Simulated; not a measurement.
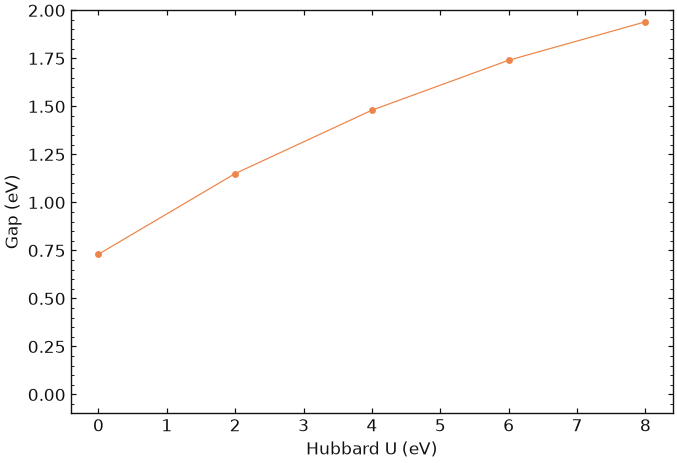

Band gap on the k mesh against U.

System: rocksalt AgCl, space group Fm-3m (No. 225), 2 atoms in the primitive cell; cubic a = 5.470 Å. A Hubbard U on Ag d is varied. Level of theory: PBEsol, all-electron LAPW, no spin polarisation, no spin-orbit coupling, 8×8×8 k mesh in the self-consistent step, Fermi-Dirac smearing of 0.05 eV.

**What does U do to the gap?**

The gap goes from 0.73 eV at U = 0 eV to 1.94 eV at U = 8 eV. For each eV of U it grows by 0.21 eV at first and by 0.10 eV at the end.

| U (eV) | gap (eV) |
| --- | --- |
| 0 | 0.73 |
| 2 | 1.15 |
| 4 | 1.48 |
| 6 | 1.74 |
| 8 | 1.94 |

U is the effective U less J, on atomic orbitals that reach past the spheres. LDA, GGA and most meta-GGA functionals understate gaps. The size of a U depends on the program's projectors, so values don't carry over to other programs.

Run times: 5 timed runs behind this (inputs of 2 atoms) needed 2.8 to 3.9 s of wall time each (median 3.8 s), on one thread of Intel Xeon 6975P-C (Granite Rapids). The hosts were shared, so the times are rough. The program was a development build.
